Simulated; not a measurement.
A series of calculations on MoS2

**1. Relaxation**

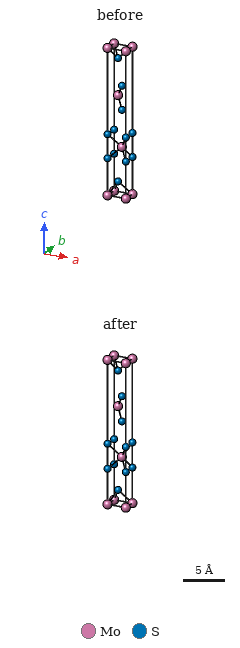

The structure of solid MoS$_{2}$ (set up in R3m) (coarse preliminary run) before (top) and after (bottom) a relaxation, at one scale.

Style: ball-and-stick. Shown: the conventional cell (3 times the calculation's cell), slightly off an axis. Lengths and directions refer to the drawn axes.

Method: DFT PBE+D3(BJ), scalar-relativistic, plane waves, PAW. (plane-wave cutoff 420 eV; k-point mesh 6 × 6 × 6; occupations gaussian; smearing width 0.1 eV; no spin polarisation; cell and atoms relaxed; force threshold 0.05 eV/Å; at most 80 steps)

Summarise the run.

Answer. Over 2 accepted moves (4 points after the start) the energy falls by 27.8 meV per atom. Largest force component: 1.3 eV/Å at the start, 0.01 eV/Å at the end. The pressure goes from 5.29 to −0.12 GPa. The line search rejected the trial step at point 1 of the run, counted from 0. At 1 point the geometry stayed and the basis and grid were re-selected for the new cell (energy shift of 0.1 meV per atom at most each time). The largest moves relative to the cell, 0.093 Å, are those of S atoms. Mo stays in place. Cell: a = b 3.163 → 3.154 Å (−0.3 %), c 18.370 → 17.997 Å (−2.0 %). Volume −2.6 %. Near-neighbour distances that change, for instance: Mo–S 2.365 → 2.401 Å. Among the angles between lasting bonds that change: S–Mo–S 78.9° → 81.3°. The space group stays R3m (No. 160).

**2. Relaxation**

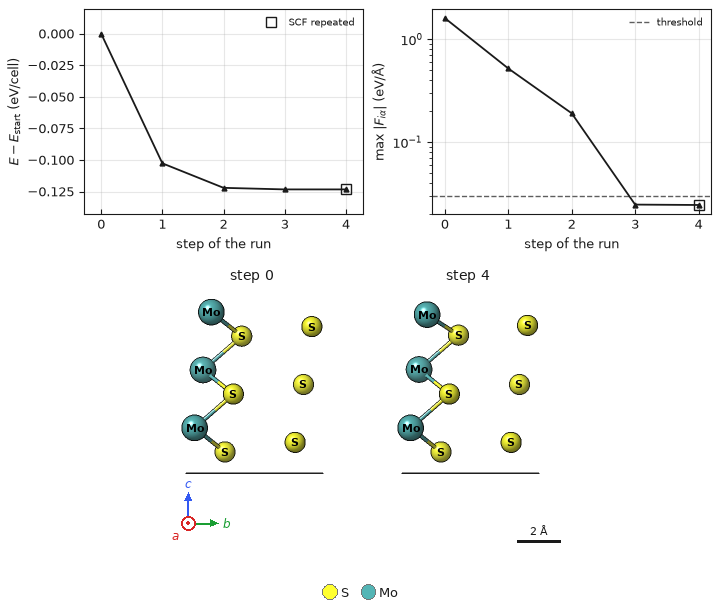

First and last geometry of a constrained relaxation of a slab of composition MoS$_{2}$ (cut from the R3m phase), with the history of the run. The picture is a ball-and-stick view of the 2 × 1 repeat of the cell, outlined in the plane, without the vacuum, seen along the a axis.

Case: clean slab, lower half held. The slab is the (1 0 1) face of MoS2. 5 atoms are held fixed.

Computed with DFT PBEsol, scalar-relativistic, plane waves, PAW. Set-up: plane-wave cutoff 420 eV; k-point mesh 9 × 4 × 1; occupations gaussian; smearing width 0.05 eV; no spin polarisation; dipole correction; atoms relaxed in a fixed cell; force threshold 0.03 eV/Å; at most 70 steps.

Question: Did the run converge, and what did it change?

Answer: It converged. After 3 accepted moves (4 points after the start) the energy has fallen by 0.123 eV per cell of the calculation. The largest force component left free by the constraints goes from 1.6 to 0.025 eV/Å. 1 step only repeated the SCF at the same geometry. The largest move is that of a Mo atom, 0.12 Å along the normal (−c). Largest moves by element: Mo 0.12 Å, S 0.06 Å. The cell stays as it was. Among the contacts that change: Mo–Mo 3.143 → 3.023 Å, Mo–S 2.392 → 2.351 Å, Mo–S 2.392 → 2.429 Å, Mo–S 2.392 → 2.401 Å. Bond angles that change, for instance: S–Mo–S 135.4° → 143.4°, Mo–S–Mo 82.2° → 78.5°, S–Mo–S 81.3° → 84.7°. Cost: 60 s on 2 threads of Intel(R) Xeon(R) 6975P-C (Granite Rapids) (shared host), peak memory 0.85 GiB.

```
step  E − E(0), meV/atom  largest force component, eV/Å                         note
   0                0.00                         1.6125                             
   1              -11.41                         0.5222                             
   2              -13.56                         0.1913                             
   3              -13.70                         0.0248                             
   4              -13.70                         0.0245  same geometry, SCF repeated
```

**3. Energy map**

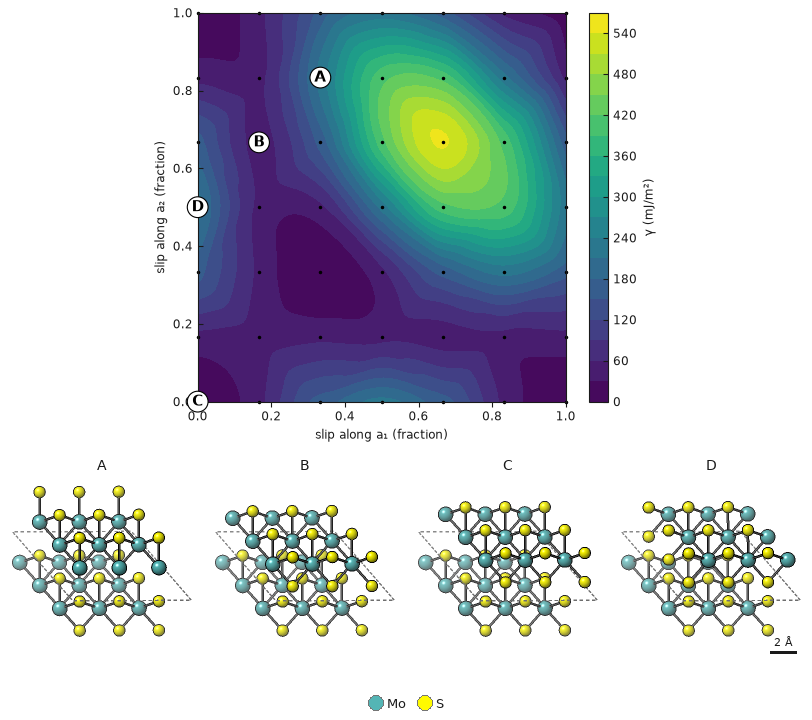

A scan of solid MoS2 (R3m): the crystal above a cut along the (0 0 −1) plane of the conventional cell (between a plane of S below and one of S above, 2.87 Å apart) is slid rigidly over the whole in-plane cell (a gamma surface). One cut stands in each cell, which starts 18.0 Å high; nothing is relaxed, and the dashed outline marks the cut. The map is interpolated between the computed points (dots). The lettered frames are marked on it. Style: ball-and-stick. Shown: the layers on both sides of the cut, obliquely from above.

These are results of DFT PBE+D3(BJ), scalar-relativistic, plane waves, PAW, not measurements. (plane-wave cutoff 420 eV; k-point mesh 10 × 10 × 2; occupations gaussian; smearing width 0.05 eV; no spin polarisation). Energies (free energies at the smearing named) are counted from the relaxed crystal.

### Where is the lowest point of the map, and what else does it tell?

The corners are the perfect crystal. The highest computed fault energy is 543 mJ/m² at (0.67, 0.67), and the lowest away from the corners 2 mJ/m² at (0.33, 0.33). Relaxation across the fault would lower these values. The frames lie at A (0.333, 0.833): 220 mJ/m², B (0.167, 0.667): 50 mJ/m², C (0.000, 0.000): 0 mJ/m², D (0.000, 0.500): 220 mJ/m².
